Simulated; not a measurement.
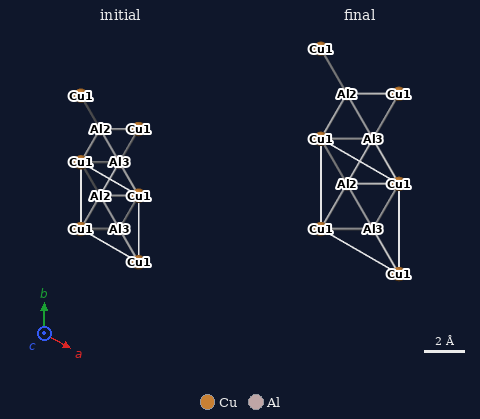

The structure of a crystal of Al2Cu (a generated structure, set up in P6/mmm) (coarse preliminary run) before (left) and after (right) a relaxation, at one scale.

Style: ball-and-stick. Shown: the cell of the calculation, repeated 1 × 2 × 1 with one cell outlined, along the c axis.

Case: Ag → Cu, B → Al on all its sites, cell and atoms relaxed.

Method: DFT PBE, scalar-relativistic, plane waves, PAW.

Input file:
```yaml
crystal:
  lattice:
    - [3.3967960211, 0.0, 0.0]
    - [-1.6983980106, 2.9417116458, 0.0]
    - [0.0, 0.0, 4.5608813905]
  atoms:
    - { symbol: Cu, position: [0.0, 0.0, 0.0] }
    - { symbol: Al, position: [0.3333333333, 0.6666666667, 0.5] }
    - { symbol: Al, position: [0.6666666667, 0.3333333333, 0.5] }
basis:
  ecutwfc: 420
kpoints:
  mp_grid: { grid: [6, 6, 4] }
hamiltonian:
  xc: pbe
scf:
  occupations: { method: gaussian, width: 0.1 }
output:
  forces: true
  stress: true
  eigenvalues: true
relax:
  adjacent_minimum: "off"
  f_tol: 0.05
  max_steps: 60
  cell: { stress_tol: 0.5 }
```

Launched with:
```bash
dft run input.yaml --threads 1 --pin off --max-ram 1331MiB --backend cpu --events-out ev --progress --plain --runs-dir out
```

Question: Describe what moved and what it gained.

Answer: Over 17 accepted moves (20 points after the start) the energy falls by 2483 meV per atom. All forces vanish by symmetry, so only the cell relaxes. The pressure goes from 54.41 to −0.02 GPa. The line search rejected the trial step at point 17 of the run, counted from 0. The SCF was repeated twice at an unchanged geometry on a basis and grid sized afresh for the cell, which shifted the energy by 129 meV per atom at most. The atoms keep their places relative to the cell (all moves are under 0.005 Å). The drawn cell changes as follows: a = b 3.397 → 4.591 Å (+35.2 %), c 4.561 → 2.597 Å (−43.1 %); the volume changes by +4.0 %. Among the contacts that change: Cu1–Cu1 4.561 → 2.597 Å, Al2–Al2 4.561 → 2.597 Å, Al2–Al3 1.961 → 2.651 Å, Cu1–Al2 3.008 → 2.952 Å. The space group stays P6/mmm (No. 191). The run took of the order of 21 core-seconds on a shared host.
